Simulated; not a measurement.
# Cu12N: geometry relaxation (part 2 of 2)

Continued. System: Cu12N (slab, 13 atoms in the cell). Method: DFT PBE, scalar-relativistic, plane waves, PAW, no spin polarisation; cutoff 420 eV, 6×6×1 k-mesh, Gaussian smearing of 0.1 eV. The structure derives from an entry of the Crystallography Open Database. The input holds or restrains some coordinates.

Geometry of the input (Å; fractional positions):
```
5.1332  0.0000  0.0000
-2.5666  4.4455  0.0000
0.0000  0.0000  19.6236
Cu 0.3333  0.1667  0.2038
Cu 0.3333  0.6667  0.2038
Cu 0.8333  0.1667  0.2038
Cu 0.8333  0.6667  0.2038
Cu 0.1667  0.3333  0.3089
Cu 0.1667  0.8333  0.3089
Cu 0.6667  0.3333  0.3089
Cu 0.6667  0.8333  0.3089
Cu 0.0000  0.0000  0.4140
Cu -0.0000  0.5000  0.4140
Cu 0.5000  0.0000  0.4140
Cu 0.5000  0.5000  0.4140
N  0.0833  0.3333  0.4794
```

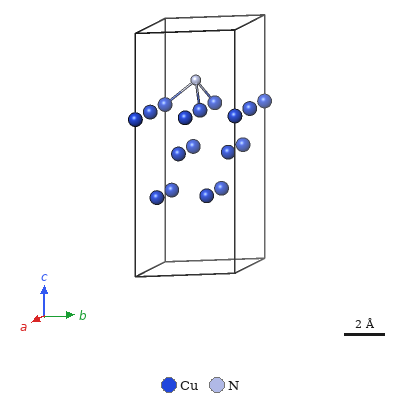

The geometry at step 3 of the log (ball-and-stick view of the cell of the calculation, with the vacuum cut short, seen slightly off an axis; bonded neighbours outside the cell are drawn too).

**Output, continued**
```
--- Forces (eV/Å), atoms counted from 1 ---
  atom   1  Cu     0.04066066    -0.01671148    -0.04462265
  atom   2  Cu    -0.00226806     0.03473016    -0.05008300
  atom   3  Cu    -0.03711153    -0.01155374    -0.06455033
  atom   4  Cu     0.01864389    -0.00113510    -0.10881314
  atom   5  Cu     0.07422342     0.00382190    -0.28611535
  atom   6  Cu    -0.09912433    -0.00861621     0.03614076
  atom   7  Cu    -0.05630237     0.05574791     0.02257734
  atom   8  Cu     0.04315041    -0.04778159     0.02913173
  atom   9  Cu    -0.04203555     0.28597555     0.87600089
  atom  10  Cu    -1.65121184     1.46228033    -1.20953772
  atom  11  Cu     0.03549525     0.04252625     0.06389415
  atom  12  Cu    -0.45280494    -0.20738088     0.71457812
  atom  13  N      2.12872836    -1.59193412     0.02128561
  max |Σ_I F_I| component: 1.14e-4 eV/Å
--- Band table (eV; the first three rows and the last of 20) ---
  k-point 0: bands = ["-111.5566", "-110.8135", "-110.7715", "-110.7489", "-110.7069", "-110.7029", "-110.5070", "-110.5041", "-110.4914", "-110.4783", "-110.4649", "-110.2807", "-69.2326", "-68.7713", "-68.7282", "-68.2911", "-68.1717", "-68.1620", "-68.1551", "-68.1521", "-68.1419", "-68.1166", "-68.1112", "-68.1081", "-68.0969", "-68.0825", "-68.0786", "-68.0685", "-68.0582", "-68.0547", "-67.9408", "-67.9317", "-67.9220", "-67.9124", "-67.8926", "-67.8819", "-67.8748", "-67.8680", "-67.8484", "-67.8456", "-67.8423", "-67.8246", "-67.8116", "-67.7936", "-67.7867", "-67.6895", "-67.6767", "-67.6309", "-12.1324", "-6.7644", "-4.6592", "-3.4695", "-3.3342", "-3.0954", "-3.0158", "-2.9626", "-2.8779", "-2.7669", "-2.6171", "-2.5529", "-2.4829", "-2.3815", "-2.3181", "-2.3087", "-2.2185", "-1.9379", "-1.8492", "-1.6344", "-1.4665", "-1.2827", "-1.2319", "-1.2105", "-1.1668", "-1.1364", "-1.1137", "-1.0989", "-1.0537", "-1.0233", "-0.9727", "-0.9618", "-0.8855", "-0.8682", "-0.8311", "-0.7384", "-0.6709", "-0.5750", "-0.5029", "-0.3939", "-0.3170", "-0.2770", "-0.2342", "-0.2271", "-0.0945", "-0.0734", "-0.0182", "0.0653", "0.1053", "0.1289", "0.1517", "0.1844", "0.2161", "0.2201", "0.2353", "0.2596", "0.2672", "0.2712", "0.3293", "0.4483", "0.4640", "0.4704", "0.4718", "0.7133", "0.7340", "0.9372", "1.5744", "1.8088", "2.0936", "2.2228", "2.5925", "2.9928", "3.1549", "3.1918", "3.3146", "3.8943", "5.5584", "6.2575", "6.3369", "6.4706", "6.5712", "7.5670", "7.7501", "7.8430", "7.9687", "8.1342", "8.8857", "9.4244", "9.7425", "9.8573", "10.2436", "10.9812"]
  k-point 1: bands = ["-111.5566", "-110.8135", "-110.7714", "-110.7489", "-110.7067", "-110.7032", "-110.5070", "-110.5039", "-110.4915", "-110.4783", "-110.4650", "-110.2807", "-69.2325", "-68.7711", "-68.7281", "-68.2911", "-68.1680", "-68.1601", "-68.1537", "-68.1506", "-68.1417", "-68.1165", "-68.1119", "-68.1099", "-68.0968", "-68.0830", "-68.0786", "-68.0693", "-68.0618", "-68.0560", "-67.9369", "-67.9288", "-67.9187", "-67.9127", "-67.8920", "-67.8847", "-67.8768", "-67.8676", "-67.8503", "-67.8496", "-67.8424", "-67.8245", "-67.8117", "-67.7935", "-67.7868", "-67.6902", "-67.6770", "-67.6309", "-12.1205", "-6.5574", "-4.4913", "-3.4115", "-3.3654", "-3.0805", "-3.0211", "-2.9319", "-2.8370", "-2.7219", "-2.5829", "-2.5269", "-2.3959", "-2.3376", "-2.2533", "-2.2151", "-2.1626", "-1.9193", "-1.8131", "-1.6258", "-1.4766", "-1.3173", "-1.2816", "-1.2417", "-1.1937", "-1.1519", "-1.1287", "-1.0923", "-1.0465", "-1.0265", "-1.0098", "-0.9714", "-0.9240", "-0.8858", "-0.8210", "-0.7972", "-0.7499", "-0.6421", "-0.5466", "-0.4713", "-0.3967", "-0.3289", "-0.2875", "-0.2795", "-0.1839", "-0.1641", "-0.1200", "-0.0602", "-0.0257", "0.0444", "0.0572", "0.0910", "0.1175", "0.1341", "0.1678", "0.1782", "0.1912", "0.2278", "0.2509", "0.2805", "0.3252", "0.3663", "0.3838", "0.5531", "0.8449", "1.0495", "1.1435", "1.5047", "1.8720", "2.0782", "2.4445", "3.0101", "3.3177", "3.6765", "4.1671", "4.5367", "5.8655", "6.5372", "6.6167", "6.7947", "6.9262", "7.6714", "7.9356", "8.0224", "8.1909", "8.3281", "9.1523", "9.7047", "10.0056", "10.1006", "10.3190", "10.9310"]
  k-point 2: bands = ["-111.5566", "-110.8135", "-110.7713", "-110.7490", "-110.7060", "-110.7040", "-110.5070", "-110.5036", "-110.4917", "-110.4783", "-110.4653", "-110.2807", "-69.2324", "-68.7707", "-68.7278", "-68.2912", "-68.1589", "-68.1556", "-68.1525", "-68.1464", "-68.1408", "-68.1171", "-68.1161", "-68.1108", "-68.0964", "-68.0842", "-68.0790", "-68.0708", "-68.0699", "-68.0586", "-67.9274", "-67.9217", "-67.9135", "-67.9106", "-67.8921", "-67.8907", "-67.8827", "-67.8651", "-67.8606", "-67.8536", "-67.8426", "-67.8243", "-67.8117", "-67.7933", "-67.7871", "-67.6918", "-67.6775", "-67.6310", "-12.0967", "-5.9544", "-4.0917", "-3.9341", "-3.2408", "-3.1323", "-2.8556", "-2.8055", "-2.6699", "-2.5762", "-2.5057", "-2.4136", "-2.2476", "-2.2010", "-2.1406", "-2.0237", "-1.9608", "-1.8486", "-1.7304", "-1.6155", "-1.5853", "-1.4882", "-1.4434", "-1.4006", "-1.3095", "-1.2634", "-1.2080", "-1.1562", "-1.0793", "-1.0638", "-1.0247", "-0.9591", "-0.9152", "-0.8848", "-0.8700", "-0.8413", "-0.8143", "-0.7358", "-0.6478", "-0.6144", "-0.5956", "-0.5624", "-0.5108", "-0.4861", "-0.4366", "-0.4016", "-0.3179", "-0.2966", "-0.2686", "-0.1615", "-0.1333", "-0.0807", "-0.0688", "-0.0269", "0.0043", "0.0189", "0.0545", "0.1004", "0.1153", "0.1781", "0.2139", "0.2592", "0.2994", "0.3346", "0.4216", "1.0979", "1.2013", "1.5805", "1.8912", "2.0658", "2.3964", "3.2480", "3.4871", "4.2663", "4.5402", "5.5659", "6.2526", "6.9776", "7.1466", "7.3382", "7.7192", "8.4774", "8.5536", "8.6179", "8.9284", "9.1999", "9.6267", "10.1158", "10.2271", "10.4311", "10.6143", "10.8474"]
  k-point 19: bands = ["-111.5566", "-110.8135", "-110.7713", "-110.7487", "-110.7073", "-110.7029", "-110.5070", "-110.5037", "-110.4911", "-110.4789", "-110.4651", "-110.2807", "-69.2322", "-68.7708", "-68.7273", "-68.2917", "-68.1640", "-68.1524", "-68.1470", "-68.1402", "-68.1352", "-68.1217", "-68.1148", "-68.1079", "-68.1034", "-68.0853", "-68.0811", "-68.0782", "-68.0658", "-68.0602", "-67.9315", "-67.9128", "-67.9045", "-67.9034", "-67.8901", "-67.8897", "-67.8872", "-67.8783", "-67.8692", "-67.8498", "-67.8423", "-67.8244", "-67.8113", "-67.7939", "-67.7868", "-67.6934", "-67.6777", "-67.6310", "-12.0823", "-5.1059", "-4.9775", "-3.5765", "-3.2873", "-2.9414", "-2.7923", "-2.7271", "-2.6669", "-2.4973", "-2.3752", "-2.3442", "-2.2193", "-2.1155", "-2.0217", "-1.9933", "-1.8440", "-1.8147", "-1.7433", "-1.6915", "-1.5986", "-1.5705", "-1.5236", "-1.5203", "-1.4279", "-1.3803", "-1.2493", "-1.1637", "-1.1421", "-1.0657", "-1.0607", "-0.9789", "-0.9576", "-0.9187", "-0.8590", "-0.8553", "-0.8394", "-0.8145", "-0.8043", "-0.7890", "-0.7632", "-0.6539", "-0.5712", "-0.5378", "-0.4990", "-0.4798", "-0.3825", "-0.3131", "-0.3008", "-0.2910", "-0.2735", "-0.2243", "-0.2109", "-0.1285", "-0.1170", "-0.0839", "-0.0369", "-0.0129", "0.1684", "0.2090", "0.2197", "0.2376", "0.2931", "0.3219", "0.3308", "0.9873", "1.2364", "1.6511", "1.9933", "2.0703", "2.6367", "3.2120", "3.5733", "4.1405", "5.2147", "5.7656", "6.1702", "7.2513", "8.0914", "8.1752", "8.5071", "8.5697", "8.8947", "8.9340", "9.1174", "9.4616", "9.6599", "9.6890", "9.7447", "9.9900", "10.6168", "10.7934"]
--- Relaxed structure (4 steps of the walk, 4 accepted, 0 SCFs on fresh bases) ---
  F+E_penalty+E_count = -79880.11725053 eV   max|allowed force component| = 2.129e-2 eV/Å
  atoms:
    - { symbol: Cu, position: [0.3333333333, 0.1666666667, 0.20383590279999997] }
    - { symbol: Cu, position: [0.3333333333, 0.6666666667, 0.20383590279999997] }
    - { symbol: Cu, position: [0.8333333333, 0.1666666667, 0.20383590279999997] }
    - { symbol: Cu, position: [0.8333333332999999, 0.6666666667, 0.20383590279999997] }
    - { symbol: Cu, position: [0.1666666667, 0.3333333333, 0.30890024899999996] }
    - { symbol: Cu, position: [0.1666666667, 0.8333333333, 0.30890024899999996] }
    - { symbol: Cu, position: [0.6666666666999999, 0.3333333333, 0.30890024899999996] }
    - { symbol: Cu, position: [0.6666666666999999, 0.8333333333, 0.30890024899999996] }
    - { symbol: Cu, position: [0.0, 0.0, 0.41397177939999996] }
    - { symbol: Cu, position: [2.7755575615628914e-17, 0.5, 0.41397177939999996] }
    - { symbol: Cu, position: [0.49999999999999994, 0.0, 0.41397177939999996] }
    - { symbol: Cu, position: [0.5, 0.5, 0.41397177939999996] }
    - { symbol: N, position: [0.08333333330000002, 0.3333333333, 0.47761148821648125] }
```

**Trajectory as extended XYZ (Å, eV, eV/Å), 4 frames, from step=1 to step=4**
```
13
Lattice="5.1332 0.0000 0.0000 -2.5666 4.4455 0.0000 0.0000 0.0000 19.6236" Properties=species:S:1:pos:R:3:forces:R:3 step=1 energy=-79880.10690
Cu    1.2833    0.7409    4.0000    0.0389  -0.0160  -0.0444
Cu    0.0000    2.9637    4.0000   -0.0022   0.0330  -0.0491
Cu    3.8499    0.7409    4.0000   -0.0350  -0.0108  -0.0620
Cu    2.5666    2.9637    4.0000    0.0195  -0.0013  -0.1068
Cu    0.0000    1.4818    6.0617    0.0731   0.0037  -0.2720
Cu   -1.2833    3.7046    6.0617   -0.0974  -0.0114   0.0429
Cu    2.5666    1.4818    6.0617   -0.0543   0.0564   0.0278
Cu    1.2833    3.7046    6.0617    0.0403  -0.0466   0.0315
Cu    0.0000    0.0000    8.1236   -0.0597   0.3573   0.9484
Cu   -1.2833    2.2228    8.1236   -1.2862   1.1470  -0.7379
Cu    2.5666    0.0000    8.1236    0.0393   0.0427   0.0818
Cu    1.2833    2.2228    8.1236   -0.4601  -0.2133   0.7329
N    -0.4278    1.4818    9.4079    1.7829  -1.3406  -0.5938
13
Lattice="5.1332 0.0000 0.0000 -2.5666 4.4455 0.0000 0.0000 0.0000 19.6236" Properties=species:S:1:pos:R:3:forces:R:3 step=2 energy=-79880.11312
Cu    1.2833    0.7409    4.0000    0.0395  -0.0163  -0.0444
Cu    0.0000    2.9637    4.0000   -0.0023   0.0336  -0.0493
Cu    3.8499    0.7409    4.0000   -0.0357  -0.0110  -0.0628
Cu    2.5666    2.9637    4.0000    0.0192  -0.0012  -0.1075
Cu    0.0000    1.4818    6.0617    0.0736   0.0037  -0.2771
Cu   -1.2833    3.7046    6.0617   -0.0979  -0.0103   0.0404
Cu    2.5666    1.4818    6.0617   -0.0551   0.0562   0.0259
Cu    1.2833    3.7046    6.0617    0.0413  -0.0470   0.0307
Cu    0.0000    0.0000    8.1236   -0.0539   0.3337   0.9236
Cu   -1.2833    2.2228    8.1236   -1.4097   1.2536  -0.8993
Cu    2.5666    0.0000    8.1236    0.0380   0.0427   0.0753
Cu    1.2833    2.2228    8.1236   -0.4580  -0.2115   0.7266
N    -0.4278    1.4818    9.3951    1.9013  -1.4265  -0.3822
13
Lattice="5.1332 0.0000 0.0000 -2.5666 4.4455 0.0000 0.0000 0.0000 19.6236" Properties=species:S:1:pos:R:3:forces:R:3 step=3 energy=-79880.11724
Cu    1.2833    0.7409    4.0000    0.0407  -0.0167  -0.0448
Cu    0.0000    2.9637    4.0000   -0.0023   0.0347  -0.0502
Cu    3.8499    0.7409    4.0000   -0.0371  -0.0116  -0.0647
Cu    2.5666    2.9637    4.0000    0.0186  -0.0011  -0.1091
Cu    0.0000    1.4818    6.0617    0.0742   0.0038  -0.2861
Cu   -1.2833    3.7046    6.0617   -0.0991  -0.0086   0.0362
Cu    2.5666    1.4818    6.0617   -0.0563   0.0558   0.0226
Cu    1.2833    3.7046    6.0617    0.0431  -0.0478   0.0291
Cu    0.0000    0.0000    8.1236   -0.0420   0.2860   0.8761
Cu   -1.2833    2.2228    8.1236   -1.6512   1.4622  -1.2093
Cu    2.5666    0.0000    8.1236    0.0355   0.0425   0.0637
Cu    1.2833    2.2228    8.1236   -0.4529  -0.2074   0.7147
N    -0.4278    1.4818    9.3725    2.1289  -1.5919   0.0211
13
Lattice="5.1332 0.0000 0.0000 -2.5666 4.4455 0.0000 0.0000 0.0000 19.6236" Properties=species:S:1:pos:R:3:forces:R:3 step=4 energy=-79880.11725
Cu    1.2833    0.7409    4.0000    0.0407  -0.0167  -0.0446
Cu    0.0000    2.9637    4.0000   -0.0023   0.0347  -0.0501
Cu    3.8499    0.7409    4.0000   -0.0371  -0.0116  -0.0645
Cu    2.5666    2.9637    4.0000    0.0186  -0.0011  -0.1088
Cu    0.0000    1.4818    6.0617    0.0742   0.0038  -0.2861
Cu   -1.2833    3.7046    6.0617   -0.0991  -0.0086   0.0361
Cu    2.5666    1.4818    6.0617   -0.0563   0.0557   0.0226
Cu    1.2833    3.7046    6.0617    0.0432  -0.0478   0.0291
Cu    0.0000    0.0000    8.1236   -0.0420   0.2860   0.8760
Cu   -1.2833    2.2228    8.1236   -1.6512   1.4623  -1.2095
Cu    2.5666    0.0000    8.1236    0.0355   0.0425   0.0639
Cu    1.2833    2.2228    8.1236   -0.4528  -0.2074   0.7146
N    -0.4278    1.4818    9.3725    2.1287  -1.5919   0.0213
```

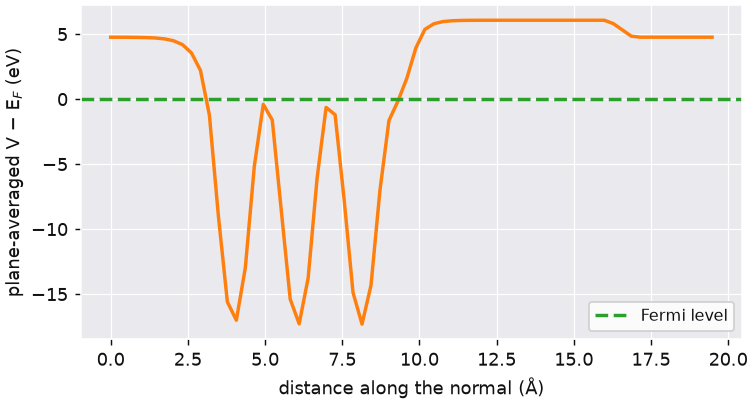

Plane average of the electrostatic potential energy of an electron across the cell, from the Fermi level. The vacuum level lies 6.07 eV above the Fermi level on the upper side and 4.76 eV on the lower.

**Key numbers**

| quantity | value |
| --- | --- |
| outcome | converged under the restraints of the input |
| electrons treated | 233 |
| free energy | −79880.1173 eV |
| work function, top face | 6.07 eV |
| work function, bottom face | 4.76 eV |
| Fermi energy | 1.872 eV |
| gap on the k-point mesh | none (metallic) |
| final volume | 447.81 Å³ |
| work function (upper face) | 6.07 eV |
| largest force (length of the vector) at the end, held atoms and coordinates included | 2.658 eV/Å |
| wall time | 2.4 min (CPU time 9.4 min) |
| peak memory | 1.9 GiB |

**Notes**

The cell holds an odd number of electrons but the run has no spin polarisation.

Hardware used: 4 threads of Arm Neoverse V1. The host was shared, and the program was a development build.
